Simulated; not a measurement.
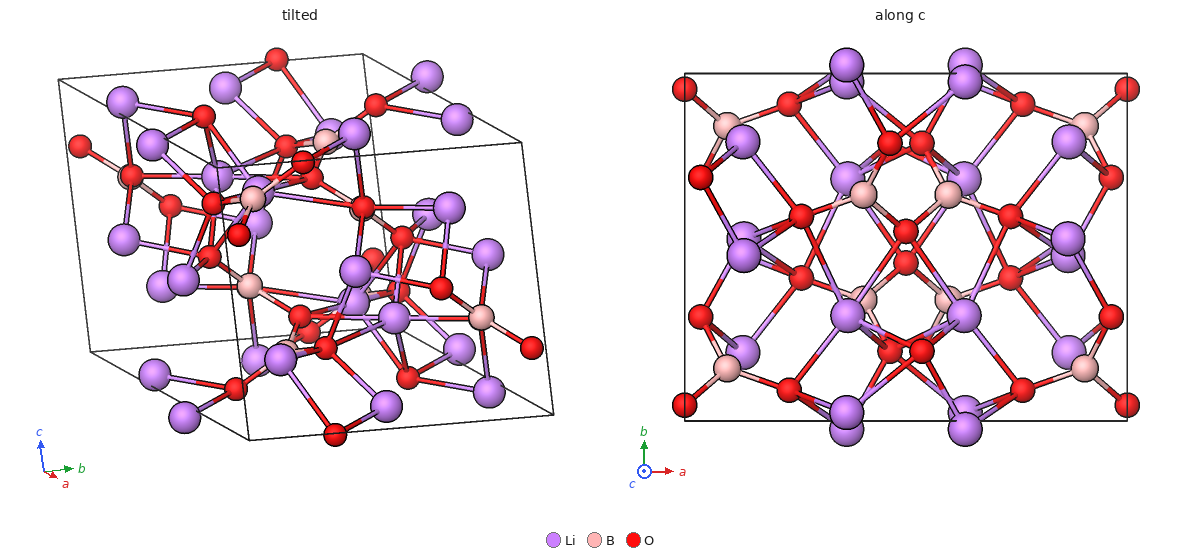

Structure drawing (ball-and-stick), viewed slightly off an axis and along the c axis. The edges of the conventional unit cell are marked.

The composition is Li4B2O5.

> To which atoms is each B bonded?

Three O in a distorted trigonal planar arrangement.

> Does the bonding give isolated units, chains, sheets or a framework?

With all bonds counted the structure is a three-dimensional framework. Leaving out the bonds to Li, what remains is separate B2O5 groups.

Its origin is a structure listed in the Materials Project. Earlier steps of the study may have refined or changed the cell and positions. It was run through an electronic-structure code as a DFT input.

At this level of theory the cell isn't at rest (stretched, at -4 GPa), so its distances can differ from those at equilibrium, the more so the softer the solid.

Timing: the run behind this (22 atoms in its input) needed 32 s of wall time on one thread of Intel Xeon 6975P-C (Granite Rapids). The host was shared with other jobs. The program was a development build.
